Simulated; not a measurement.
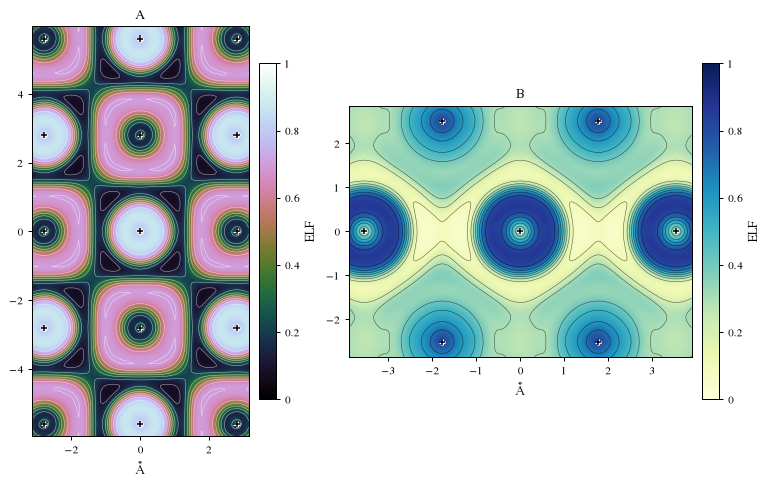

The electron localisation function of 2 systems, each on a plane through atoms (crosses mark nuclei in the plane).

Level of theory: DFT PBEsol, scalar-relativistic, plane waves, PAW.

System 1: YAu, the (011̄) plane of the conventional cell. Space group Pm-3m.

System 2: LuAs, the (010) plane of the conventional cell. Space group Fm-3m; a structure from a database of computed crystals, not necessarily the ambient phase.

```xyz
8
Lattice="5.6095 0.0000 0.0000 0.0000 5.6095 0.0000 0.0000 0.0000 5.6095" Properties=species:S:1:pos:R:3 pbc="T T T"
Lu    2.8047    0.0000    0.0000
Lu    0.0000    2.8047    0.0000
Lu    0.0000    0.0000    2.8047
Lu    2.8047    2.8047    2.8047
As    0.0000    0.0000    0.0000
As    2.8047    2.8047    0.0000
As    2.8047    0.0000    2.8047
As    0.0000    2.8047    2.8047
```

Question: Match each panel to its system.

Answer: Panel A is system 2, LuAs: the plane holds Lu and As. Lu–As (2.80 Å): the ELF is about 0.35 at the midpoint. Panel B is system 1, YAu: the plane holds Y and Au. Y–Au (3.07 Å): the ELF is about 0.25 at the midpoint: no shared electron pair shows on this line.

Of two timed runs behind this (PBEsol cell relaxation; inputs of 2 atoms), the shorter took 46 s of wall time and the longer 57 s, on one thread of Intel Xeon at 2.5 GHz (Skylake/Cascade Lake), where recorded. Some hosts were shared, and the program was a development build.
